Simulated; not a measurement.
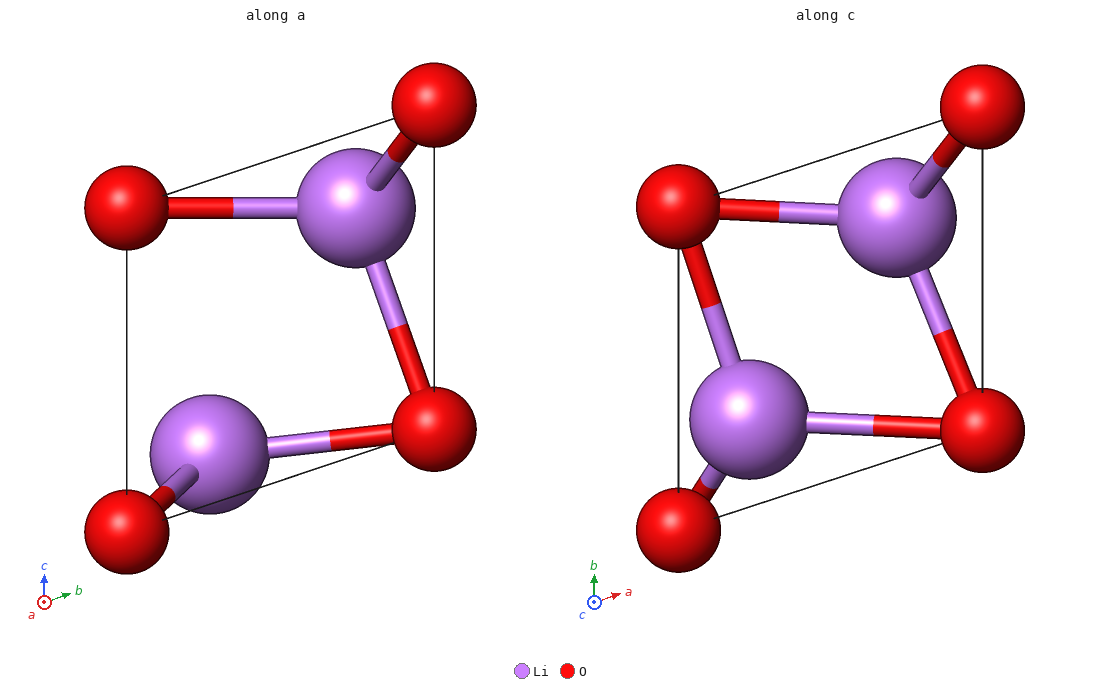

This ball-and-stick model is shown along the a axis and along the c axis. The unit cell is drawn as a box.

Li₂O, a = 3.35 Å, b = 3.37 Å, c = 3.39 Å, α = 61.95°, β = 61.33°, γ = 62.15°.

Run with DFT PBE, scalar-relativistic, plane waves, PAW and these settings: a plane-wave cutoff of 420 eV, k-points about 0.29 Å⁻¹ apart, Gaussian smearing of 0.02 eV, no spin polarisation.

What does the calculation say: metal or gapped?

An insulator at this level, with a gap of 4.08 eV on the k-mesh (the true edges may lie between mesh points, so the gap can be somewhat smaller).

What pressure does the calculation give for this cell?

The computed pressure is -4.9 GPa (stretched: it would shrink). The stress isn't hydrostatic: its largest component is 5.8 GPa in size.

The cell started as a structure as deposited in the Crystallography Open Database. The cell was then strained or its atoms displaced on purpose. The program was used for an electronic-structure calculation on it.

At this level of theory the cell isn't at rest (stretched, at -5 GPa and force components up to 0.9 eV/Å), so its distances can differ from those at equilibrium, the more so the softer the solid.

The PBE single point behind this (3 atoms in its input) took 6.4 s (wall time) on one thread (processor not recorded). The program was a development build.
